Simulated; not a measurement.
# MgS: 6 runs along one coordinate

System: MgS (Imm2, 2 atoms in the cell).
Method: DFT LDA, scalar-relativistic, plane waves, PAW, no spin polarisation.

The 6 runs differ only in the geometry, by a strain of the cell at fixed fractional positions. Against run 4, the strain is εxx = −0.03 η, εxy = η and εyy = −0.03 η. The structure derives from a Materials Project entry.

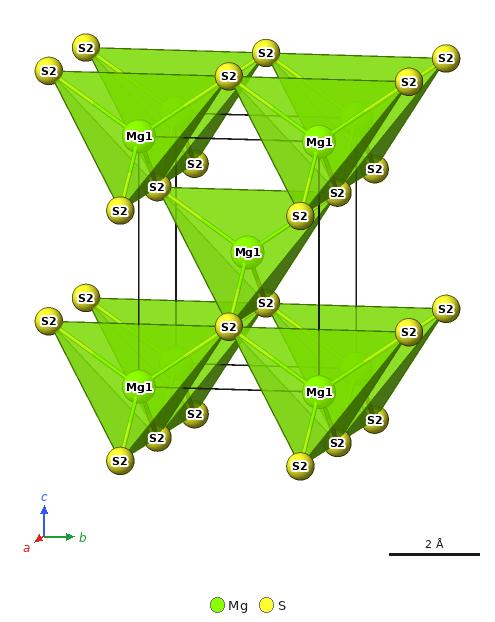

Figure 1. The structure of run 4 (polyhedral view of the cell 2 times as large as that of the calculation, set on its symmetry axes, seen slightly off an axis; polyhedra are completed across the faces of the cell; atoms are numbered from 1 in the order of the input).

## Input of run 4
```yaml
crystal:
  lattice:
    - [0.0885350015, 2.8331200468, 2.8331200468]
    - [2.8331200468, 0.0885350015, 2.8331200468]
    - [2.9216550483, 2.9216550483, 0.0]
  atoms:
    - { symbol: Mg, position: [0.0, 0.0, 0.0] }
    - { symbol: S, position: [0.75, 0.75, 0.75] }
basis:
  ecutwfc: 420
kpoints:
  mp_grid: { grid: [8, 8, 8] }
hamiltonian:
  xc: lda
scf:
  occupations: { method: gaussian, width: 0.05 }
output:
  forces: true
  stress: true
  eigenvalues: true
```

Command:
```bash
dft run input.yaml --threads 1 --pin off --max-ram 1228MiB --backend cpu --events-out ev --progress --plain --runs-dir out
```

Lattice vectors (Å) and fractional positions of run 4:
```
   0.088535    2.833120    2.833120
   2.833120    0.088535    2.833120
   2.921655    2.921655    0.000000
Mg  0.000000  0.000000  0.000000
S   0.750000  0.750000  0.750000
```

Run 2 differs from it as follows:
```diff
-    - [0.0885350015, 2.8331200468, 2.8331200468]
-    - [2.8331200468, 0.0885350015, 2.8331200468]
-    - [2.9216550483, 2.9216550483, 0.0]
+    - [-0.0708280012, 2.8331200468, 2.8331200468]
+    - [2.8331200468, -0.0708280012, 2.8331200468]
+    - [2.7622920456, 2.7622920456, 0.0]
```

## Results, with one run withheld

```csv
run,strain parameter η (%),"free energy per atom, from the lowest run given (meV)",pressure (GPa),gap on the mesh (eV)
1,−8.1329,32.44,−1.48,2.92
2,−5.6305,?,?,?
3,−1.8768,0.00,−2.15,3.13
4,0.0000,11.28,−1.91,3.04
5,0.6256,17.22,−1.79,3.00
6,1.2512,24.27,−1.65,2.96
```

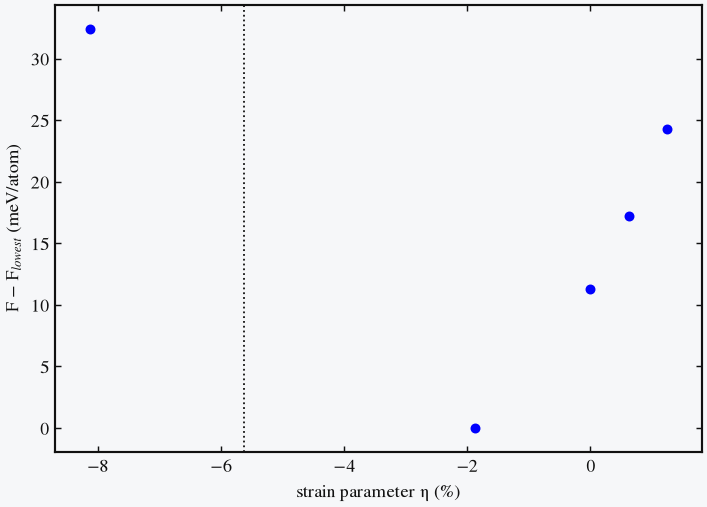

Figure 2. Free energy per atom of the runs given; the dotted line marks run 2.

Fit the runs given and predict run 2.

A cubic polynomial in the coordinate, fitted to the 5 runs given, misses them by under 0.01 meV per atom. With x = η + 1.6266, it reads F = 0.93733 + 4.0923 x + 1.3884 x² + 0.0023485 x³ (meV per atom). At run 2 it gives 6.66 meV per atom, and the run itself gives 6.44. The fit has its minimum at η = −3.1059 %. The gap on the mesh lies between 2.92 eV (run 1) and 3.13 eV (run 3); run 2 has 3.07 eV. These are gaps of this functional on this mesh, which can miss the band edges; they aren't the measured gap.

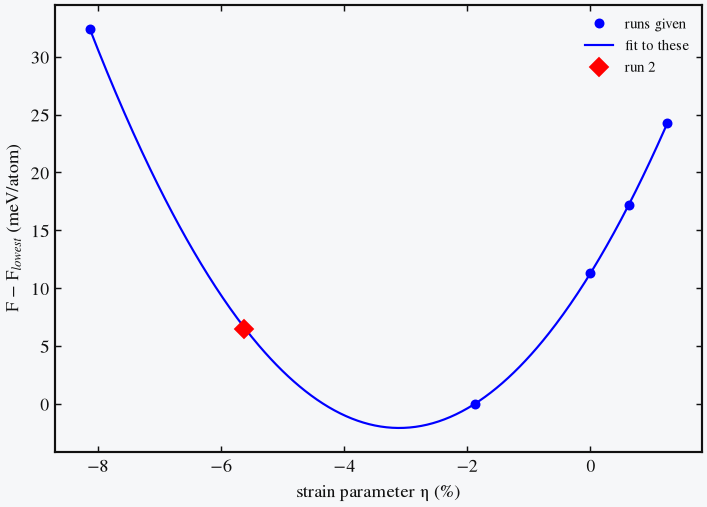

Figure 3. The fit and the withheld run.

## Output, shortened to warnings, some set-up lines, iterations and results (run 2)
```
Basis set: ecut = 420 eV, 889 PW (Γ)
Symmetry: 4 space group operations
k-points: 95 of 512 (time reversal used)
Initial density: superposition of atomic densities (neutral atoms: chi_scale 0, normalization atom), corrected by the library's trained network
[...]
SCF iter   1: F=—  HF=-2773.983411 eV  |F-HF|=—  |Δ(HF+E_count)|=         —  Δρ=5.91e-3  dr2=1.17e-2  ethr=1.77e-3  ⟨swp⟩=6.3  Hψ=7023  notcnv=0
SCF iter   2: F=—  HF=-2773.976197 eV  |F-HF|=—  |Δ(HF+E_count)|=   7.21e-3  Δρ=2.36e-3  dr2=1.33e-3  ethr=7.32e-5  ⟨swp⟩=3.0  Hψ=2893  notcnv=0
SCF iter   3: F=—  HF=-2773.975557 eV  |F-HF|=—  |Δ(HF+E_count)|=   6.40e-4  Δρ=4.17e-4  dr2=6.93e-5  ethr=8.31e-6  ⟨swp⟩=2.0  Hψ=1520  notcnv=0
SCF iter   4: F=—  HF=-2773.975539 eV  |F-HF|=—  |Δ(HF+E_count)|=   1.75e-5  Δρ=9.82e-5  dr2=3.22e-6  ethr=4.33e-7  ⟨swp⟩=2.0  Hψ=1383  notcnv=0
SCF iter   5: F=—  HF=-2773.975539 eV  |F-HF|=—  |Δ(HF+E_count)|=   8.40e-7  Δρ=1.48e-5  dr2=1.36e-7  ethr=2.01e-8  ⟨swp⟩=2.0  Hψ=1520  notcnv=0
SCF iter   6: F=-2773.975539 eV  HF=-2773.975539 eV  |F-HF|=3.05e-9  |Δ(HF+E_count)|=   2.10e-8  Δρ=4.10e-6  dr2=7.11e-9  ethr=6.25e-10  ⟨swp⟩=4.4  Hψ=3768  notcnv=0
SCF 1 converged in 6 iterations: F = -2773.975539 eV  dr2 = 7.11e-9
SCF converged after 6 iterations
Free energy (F): -2773.975539 eV
Harris-Foulkes:  -2773.975539 eV  (|F-HF|=3.05e-9)
Internal energy: -2773.975539 eV  (E = F + TS)
E sigma→0 (E₀):  -2773.975539 eV
Fermi energy:    4.524445 eV
--- Per-component energies (eV) ---
  E_band       = -372.214814
  E_kinetic    = 184.329330
  E_local      = -1885.926053  (includes V_loc(G=0)·N_el)
  E_nonlocal   = 125.455238
  E_hartree    = 682.023507
  E_xc         = -125.706652
  E_vxc        = -126.026896  (∫ρ·V_xc dr)
  E_paw        = -840.091348  (= ΣΔE_a)
  E_vpaw       = -34.093524  (= ΣTr[D̂ρ^β])
  E_aug_tail   = 0.000002  (compensation charges beyond the density's cutoff)
  E_ewald      = -914.363239
  E_core_change = 0.303677  (= ΣΔE_core)
  E_smearing   = -0.000000  (= −TS)
  E_closure    = 0.000000  (closes the sum)
  Σ components = -2773.975539   (vs F -2773.975539, Δ=0.00e0)
--- Forces (eV/Å), atoms counted from 1 ---
  atom   1  Mg    -0.00000000    -0.00000000     0.27427034
  atom   2  S      0.00000000     0.00000000    -0.27428482
  max |Σ_I F_I| component: 1.45e-5 eV/Å
--- Stress (GPa, compression-positive) ---
       -2.006046       2.473812      -0.000000
        2.473812      -2.006046       0.000000
       -0.000000       0.000000      -2.033987
  P = ⅓ Tr σ = -2.0154 GPa (-20.154 kbar)
```

Timing: 6 timed runs behind this (LDA single point; inputs of 2 atoms) needed 7.1 to 7.5 s of wall time each (median 7.4 s), on one thread of Arm Neoverse N1. The hosts were shared, so the times are rough. The program was a development build.
